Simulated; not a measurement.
Density-of-states calculation of Gd$_{2}$CuO$_{4}$ (part 2 of 2)

Continued. System: Gd$_{2}$CuO$_{4}$ (disordered cell, 14 atoms in the cell). Method: DFT PBE, scalar-relativistic, plane waves, PAW, spin-polarised; cutoff 420 eV, 2×2×2 k-mesh, Gaussian smearing of 0.05 eV, collinear spins. The structure derives from an entry of the Crystallography Open Database. It belongs to a series of runs on one base structure; here: the glass on a finer mesh.

Geometry of the input (Å; fractional positions):
```
6.0967  0.0000  0.0000
0.0000  6.0967  0.0000
0.0000  0.0000  6.0967
Cu -0.0002  0.4132  0.9560
Cu 0.8998  0.0819  0.2771
Gd 0.4422  0.9892  0.3636
Gd 0.5272  0.4758  0.9007
Gd 0.1765  0.5187  0.4289
Gd 0.0483  0.9559  0.7549
O  0.7567  0.0669  0.5443
O  0.6598  0.1856  0.1223
O  0.8571  0.6373  0.8296
O  0.2993  0.2321  0.6118
O  0.3367  0.7196  0.6749
O  0.4237  0.6351  0.1984
O  0.0773  0.8713  0.3853
O  0.1269  0.1716  0.0829
```

## Output, continued
```
  k-point 1 ↑: bands = ["-104.4479", "-102.6079", "-62.0998", "-62.0591", "-61.2082", "-60.1673", "-59.9166", "-59.8986", "-34.3732", "-34.3440", "-34.2924", "-34.1328", "-12.7928", "-12.4827", "-12.3635", "-12.2389", "-12.1122", "-12.0482", "-11.9073", "-11.8695", "-11.7887", "-11.7374", "-11.6204", "-11.5311", "-8.8212", "-8.3232", "-7.6156", "-7.5236", "-7.3255", "-6.9162", "-6.7932", "-6.4637", "3.3930", "3.4372", "3.7254", "4.3000", "4.5019", "4.6723", "4.9651", "5.2715",
      "5.3455", "5.4327", "5.5355", "5.5794", "5.6658", "5.6719", "5.7453", "5.7789", "5.8830", "5.9568", "5.9853", "6.0028", "6.0382", "6.0607", "6.1032", "6.1451", "6.1620", "6.1920", "6.2050", "6.2181", "6.2274", "6.2467", "6.2720", "6.2815", "6.3032", "6.3263", "6.3493", "6.3582", "6.3822", "6.3976", "6.4069", "6.4785", "6.5235", "6.5985", "6.6650", "6.8336", "6.8647", "6.9561", "6.9801", "7.1561",
      "7.1971", "7.3482", "7.4168", "7.4900", "7.5640", "7.7079", "7.7732", "7.9418", "8.0420", "8.1394", "8.3769", "8.4910", "8.6571", "9.6261", "12.2692", "12.8205", "13.0415", "13.2178", "13.4668", "13.8822", "13.9910", "14.1319", "14.2169", "14.4337", "14.6726", "14.8675", "14.9669", "15.2192", "15.4296", "15.7912", "16.0240", "16.2973", "16.6457", "16.9880", "17.1661", "17.2488", "17.7563", "18.0732", "18.5370", "18.6357",
      "18.8599", "19.2706", "19.5318", "20.2802", "20.3959", "20.5388", "21.0695", "21.8194", "22.0340", "22.2365", "22.8405", "23.1636", "23.3738", "23.5417", "23.9370", "24.3063", "24.7411", "25.2399", "25.2793", "25.5211", "25.8345", "26.0900", "26.3709", "26.6116", "27.0396", "27.5694", "27.7388", "27.8489", "28.2372", "28.4542", "28.5791", "28.8373", "29.1323", "29.3808", "29.4934", "29.7001", "29.9678", "30.3429", "30.5557", "30.9978",
      "31.0862", "31.2479", "31.5375", "31.8589", "31.8958", "32.2826", "32.4603", "32.6316", "33.0416", "33.2347", "33.4108", "33.8210", "34.1930", "34.3652", "34.3896", "34.6971", "34.9058"]
  k-point 2 ↑: bands = ["-104.4479", "-102.6079", "-62.0998", "-62.0591", "-61.2082", "-60.1673", "-59.9166", "-59.8986", "-34.3757", "-34.3374", "-34.2948", "-34.1346", "-12.8280", "-12.4781", "-12.4014", "-12.1180", "-12.0978", "-11.9998", "-11.9439", "-11.8529", "-11.7833", "-11.7389", "-11.6203", "-11.6150", "-9.0081", "-8.1224", "-7.6215", "-7.5035", "-7.3866", "-6.8149", "-6.7628", "-6.5741", "3.2400", "3.4168", "3.7409", "4.3614", "4.5308", "4.7547", "4.9083", "5.2290",
      "5.3489", "5.4002", "5.4493", "5.5514", "5.6779", "5.7271", "5.8146", "5.8498", "5.8539", "5.9326", "5.9857", "5.9954", "6.0665", "6.0745", "6.1173", "6.1441", "6.1538", "6.1756", "6.1925", "6.2041", "6.2085", "6.2293", "6.2538", "6.2834", "6.2861", "6.3065", "6.3200", "6.3321", "6.3580", "6.3720", "6.4213", "6.4741", "6.5272", "6.5630", "6.6656", "6.8756", "6.9214", "6.9728", "7.0722", "7.1423",
      "7.1845", "7.3416", "7.4876", "7.5135", "7.6434", "7.7003", "7.8182", "7.9326", "8.0351", "8.2050", "8.3612", "8.5662", "8.6393", "9.6660", "12.3859", "12.5108", "13.0378", "13.2738", "13.4723", "13.7613", "13.8205", "14.0414", "14.1461", "14.4848", "14.6311", "14.7751", "14.9535", "15.2542", "15.4599", "15.7885", "16.1084", "16.5041", "16.6742", "16.9243", "17.1938", "17.4473", "17.9279", "18.3208", "18.5206", "18.7591",
      "18.9178", "19.5217", "19.6018", "19.9426", "20.0573", "20.7150", "21.0189", "21.2119", "21.6526", "22.2457", "22.8199", "23.1549", "23.2948", "23.4583", "24.1184", "24.4955", "24.6495", "24.9607", "25.4395", "25.5861", "25.9680", "26.1694", "26.6736", "26.7337", "27.2537", "27.4725", "27.6093", "27.7180", "27.9772", "28.4360", "28.5213", "28.8027", "29.0203", "29.3746", "29.8118", "29.8264", "30.0903", "30.1969", "30.3858", "30.7886",
      "31.0842", "31.2445", "31.4025", "31.7967", "32.1900", "32.2531", "32.4377", "32.5855", "33.1644", "33.3146", "33.7410", "34.0195", "34.2761", "34.3443", "34.7015", "34.7863", "34.9598"]
  k-point 7 ↓: bands = ["-104.4220", "-102.5911", "-62.0680", "-62.0291", "-61.1948", "-60.1469", "-59.9054", "-59.8815", "-31.3298", "-31.3148", "-31.2535", "-31.0963", "-11.4649", "-10.8366", "-10.8150", "-10.5939", "-10.1498", "-9.9787", "-9.7663", "-9.6999", "-9.6655", "-9.5707", "-9.5412", "-9.4584", "-8.6268", "-7.8472", "-7.3274", "-7.2512", "-6.9840", "-6.2371", "-6.1062", "-5.9659", "3.4905", "3.5433", "3.9070", "4.5968", "4.7335", "4.8302", "5.1307", "5.2304",
      "5.4337", "5.5379", "5.7388", "5.9025", "5.9474", "6.2395", "6.3683", "6.4788", "6.5967", "6.6628", "6.7676", "6.8479", "6.9817", "7.0539", "7.2536", "7.4140", "7.4349", "7.5506", "7.6533", "7.7144", "7.9441", "7.9505", "8.2506", "8.4057", "8.5254", "9.4212", "11.3017", "11.3323", "11.3406", "11.3748", "11.3925", "11.4074", "11.4133", "11.4248", "11.4494", "11.4567", "11.4868", "11.4992", "11.5038", "11.5240",
      "11.5429", "11.5513", "11.5685", "11.5840", "11.6091", "11.6225", "11.6897", "11.6928", "11.7074", "11.7406", "11.7671", "11.8070", "11.8154", "11.8792", "13.0324", "13.2990", "13.4050", "13.7876", "14.0004", "14.4476", "14.6157", "14.7406", "14.9210", "15.1841", "15.4433", "15.5987", "15.9174", "16.0423", "16.1804", "16.4397", "16.9243", "17.0143", "17.2229", "17.4291", "17.7650", "17.9416", "18.4673", "18.6689", "18.7482", "19.0722",
      "19.6800", "19.9891", "20.1755", "20.8943", "21.0397", "21.5367", "21.7308", "22.3638", "22.8058", "23.1641", "23.3780", "23.8390", "24.4022", "24.6721", "24.7601", "24.9340", "25.3339", "25.5865", "25.8126", "26.0800", "26.1740", "26.6538", "26.6860", "26.8575", "27.3052", "27.4762", "27.7534", "28.0060", "28.2359", "28.4102", "28.6512", "29.2410", "29.4405", "29.5321", "29.9486", "30.1297", "30.3938", "30.5396", "30.7968", "30.9055",
      "31.3881", "31.7077", "31.8128", "32.1444", "32.3079", "32.4547", "32.7821", "33.0105", "33.0756", "33.2997", "33.5924", "33.7755", "33.9781", "34.2582", "34.7948", "34.8396", "35.0382"]
--- Löwdin populations: 14 sites ---
  site symbol       q [e]    m [muB]
     0     Cu     18.2689     0.0112
     1     Cu     17.7733     0.0166
     2     Gd     16.9710     6.9515
     3     Gd     16.9639     6.9635
     4     Gd     17.0899     6.9452
     5     Gd     16.9950     6.9560
     6      O      6.6577     0.0117
     7      O      6.7516     0.0279
     8      O      6.7430     0.0117
     9      O      6.6573     0.0200
    10      O      6.6047     0.0205
    11      O      6.6066     0.0149
    12      O      6.6384     0.0228
    13      O      6.7899     0.0121
  spilling = 0.003094 (of n_electrons = 158.000000)
--- Bader charges: 14 sites ---
  site symbol  charge [e]  shift [e]    m [muB]
     0     Cu      0.4941     0.0060     0.0244
     1     Cu      1.0703     0.0104     0.0241
     2     Gd      2.0720     0.0011     6.9459
     3     Gd      2.0634     0.0006     6.9539
     4     Gd      1.9614     0.0004     6.9371
     5     Gd      2.0651     0.0012     6.9492
     6      O     -1.1004     0.0023     0.0137
     7      O     -1.1781     0.0022     0.0283
     8      O     -1.2329     0.0028     0.0151
     9      O     -1.3287     0.0005     0.0249
    10      O     -1.2966     0.0005     0.0246
    11      O     -1.2980     0.0002     0.0192
    12      O     -1.1449     0.0025     0.0223
    13      O     -1.1466     0.0047     0.0173
  estimated error of the sums over rays = 4.7e-4 e
--- Occupation matrices: 4 shells (Löwdin-built; ε = 2.00e-2, provisional) ---
  Gd2 f_4F: site group C1 (1)
  Gd2 f_4F up     Tr n = 6.9927  λ = 0.998 0.998 0.999 0.999 0.999 1.000 1.000  [7× z3 0.14 A(1.00)]
  Gd2 f_4F dn     Tr n = 0.1367  λ = 0.006 0.011 0.012 0.018 0.026 0.029 0.035  [7× z3 0.14 A(1.00)]
  Gd3 f_4F: site group C1 (1)
  Gd3 f_4F up     Tr n = 6.9934  λ = 0.998 0.998 0.999 0.999 1.000 1.000 1.000  [7× z3 0.14 A(1.00)]
  Gd3 f_4F dn     Tr n = 0.1358  λ = 0.003 0.011 0.013 0.018 0.022 0.029 0.039  [7× z3 0.14 A(1.00)]
  Gd4 f_4F: site group C1 (1)
  Gd4 f_4F up     Tr n = 6.9874  λ = 0.994 0.998 0.998 0.999 0.999 0.999 1.000  [7× z3 0.14 A(1.00)]
  Gd4 f_4F dn     Tr n = 0.1612  λ = 0.004 0.012 0.015 0.022 0.028 0.035 0.045  [7× z3 0.14 A(1.00)]
  Gd5 f_4F: site group C1 (1)
  Gd5 f_4F up     Tr n = 6.9940  λ = 0.998 0.999 0.999 0.999 0.999 1.000 1.000  [7× z3 0.14 A(1.00)]
  Gd5 f_4F dn     Tr n = 0.1369  λ = 0.006 0.010 0.011 0.017 0.022 0.034 0.036  [7× z3 0.14 A(1.00)]
  Tr n, λ and their labels are of the run-group-symmetrised matrices; stabiliser: 1 of 2 elements of G0×{1,Θ} (closed), max defect 8.3e-16 at τ = 4.2e-3
```

## File bader_charges.tsv
```
# site	symbol	x_ang	y_ang	z_ang	partial_charge_e	electrons	volume_ang3	relative_density_drop	shared_charge_e	partial_wave_shift_e	spin_moment_mub
# quadrature_error_electrons = 4.7e-4
0	Cu	-0.0013	2.5190	5.8286	0.49407	28.50593	16.42	-	0.49407	0.00603	0.02440
1	Cu	5.4860	0.4992	1.6897	1.07028	27.92972	11.79	-	1.07028	0.01043	0.02405
2	Gd	2.6962	6.0312	2.2168	2.07200	61.92800	15.68	-	2.07200	0.00108	6.94588
3	Gd	3.2140	2.9008	5.4911	2.06338	61.93662	17.26	-	2.06338	0.00063	6.95395
4	Gd	1.0762	3.1623	2.6147	1.96142	62.03858	17.40	-	1.96142	0.00044	6.93708
5	Gd	0.2944	5.8278	4.6022	2.06506	61.93494	16.06	-	2.06506	0.00116	6.94923
6	O	4.6132	0.4079	3.3182	-1.10039	9.10039	17.06	-	-1.10039	0.00225	0.01374
7	O	4.0226	1.1316	0.7457	-1.17808	9.17808	17.65	-	-1.17808	0.00216	0.02830
8	O	5.2256	3.8855	5.0580	-1.23290	9.23290	18.27	-	-1.23290	0.00277	0.01511
9	O	1.8247	1.4151	3.7297	-1.32871	9.32871	15.85	-	-1.32871	0.00050	0.02492
10	O	2.0527	4.3870	4.1146	-1.29661	9.29661	16.11	-	-1.29661	0.00050	0.02457
11	O	2.5829	3.8718	1.2095	-1.29797	9.29797	18.74	-	-1.29797	0.00023	0.01916
12	O	0.4712	5.3122	2.3490	-1.14493	9.14493	13.14	-	-1.14493	0.00245	0.02231
13	O	0.7740	1.0461	0.5052	-1.14661	9.14661	13.83	-	-1.14661	0.00474	0.01730
```

## File populations.tsv
```
# site	symbol	l	j	q_up	q_dn
# orbitals = lowdin
# n_electrons = 158.000000
# spilling = 0.003094
# projection_atom_Gd: [Kr 4d10] 4f7 5s2 5p6 5d1 6s2
0	Cu	0_3S	-	0.996673	0.996622
0	Cu	0_4S	-	0.348776	0.349136
0	Cu	1_3P	-	2.998175	2.998102
0	Cu	2_3D	-	4.796408	4.785014
1	Cu	0_3S	-	0.996535	0.996503
1	Cu	0_4S	-	0.269304	0.268456
1	Cu	1_3P	-	2.998304	2.998261
1	Cu	2_3D	-	4.630787	4.615115
2	Gd	0_5S	-	0.983630	0.984843
2	Gd	0_6S	-	0.167247	0.157162
2	Gd	1_5P	-	2.987586	2.982562
2	Gd	2_5D	-	0.830059	0.748542
2	Gd	3_4F	-	6.992727	0.136651
3	Gd	0_5S	-	0.987562	0.988806
3	Gd	0_6S	-	0.175284	0.160659
3	Gd	1_5P	-	2.986280	2.981829
3	Gd	2_5D	-	0.821206	0.733083
3	Gd	3_4F	-	6.993395	0.135821
4	Gd	0_5S	-	0.983019	0.984179
4	Gd	0_6S	-	0.179341	0.167372
4	Gd	1_5P	-	2.979680	2.972164
4	Gd	2_5D	-	0.888097	0.787435
4	Gd	3_4F	-	6.987413	0.161160
5	Gd	0_5S	-	0.985596	0.986924
5	Gd	0_6S	-	0.175795	0.164639
5	Gd	1_5P	-	2.987037	2.982256
5	Gd	2_5D	-	0.833114	0.748781
5	Gd	3_4F	-	6.993992	0.136900
6	O	0_2S	-	0.884780	0.884124
6	O	1_2P	-	2.449909	2.438887
7	O	0_2S	-	0.888894	0.887308
7	O	1_2P	-	2.500824	2.474554
8	O	0_2S	-	0.874401	0.873804
8	O	1_2P	-	2.502945	2.491819
9	O	0_2S	-	0.862744	0.861704
9	O	1_2P	-	2.475895	2.456971
10	O	0_2S	-	0.854727	0.853469
10	O	1_2P	-	2.457876	2.438597
11	O	0_2S	-	0.855397	0.855248
11	O	1_2P	-	2.455320	2.440613
12	O	0_2S	-	0.862936	0.859169
12	O	1_2P	-	2.467677	2.448665
13	O	0_2S	-	0.894643	0.893380
13	O	1_2P	-	2.506329	2.495525
```

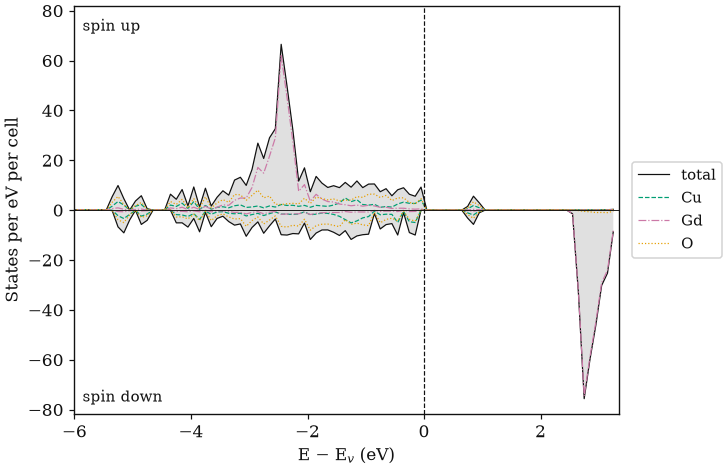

Density of states (projected on Löwdin-orthogonalised atomic shells), with energies from the valence-band top. There is a gap of 0.70 eV on the k-point mesh.

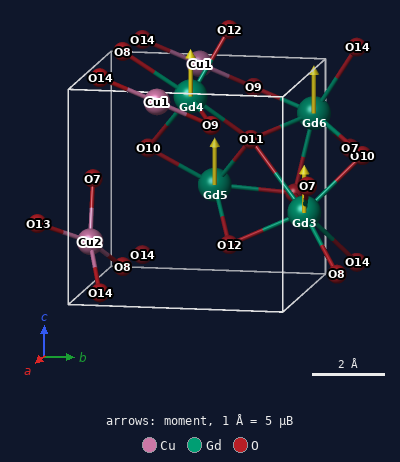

Magnetic moments of the sites as yellow arrows (ball-and-stick view of the cell of the calculation, seen slightly off an axis; bonded neighbours outside the cell are drawn too; atoms are numbered from 1 in the order of the input); small moments hardly show. The run is collinear, so the axis drawn is arbitrary. Site moments: Gd6 (6.79 μB); Gd3 (6.78 μB); Gd4 (6.73 μB); Gd5 (6.71 μB). They are counted near the atoms and needn't add up to the moment of the cell.

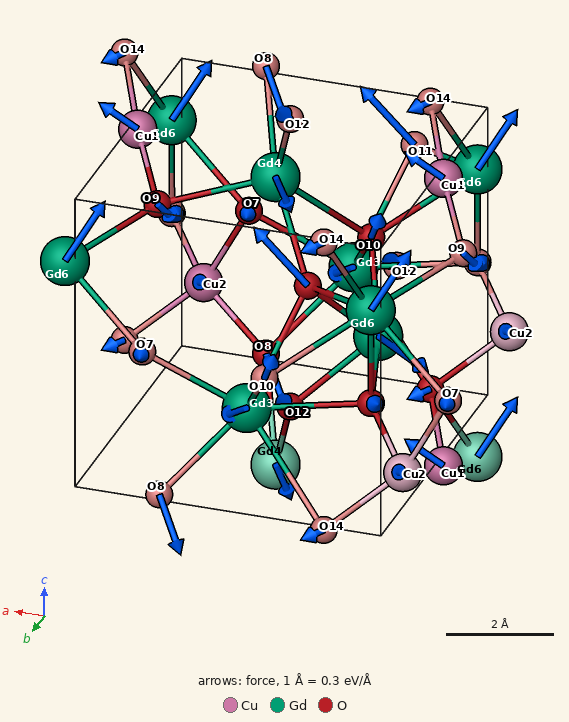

Forces on the atoms as blue arrows (ball-and-stick view of the cell of the calculation, seen at an oblique angle; neighbours outside the cell are drawn fainter; atoms are numbered from 1 in the order of the input). The largest act on O11 (0.47 eV/Å); Gd5 (0.44 eV/Å); Gd6 (0.42 eV/Å); O8 (0.38 eV/Å), among others. The geometry is not a stationary point of this energy.

Run time: the PBE single point behind this (14 atoms in its input) took 26 s on 8 threads of Arm Neoverse V1, with a peak memory of 1.7 GiB. The command was `dft run input.yaml --threads 8 --pin off --max-ram 14336MiB --backend cpu --events-out ev --progress --plain --runs-dir out`. The host was shared with other jobs. The program was a development build.
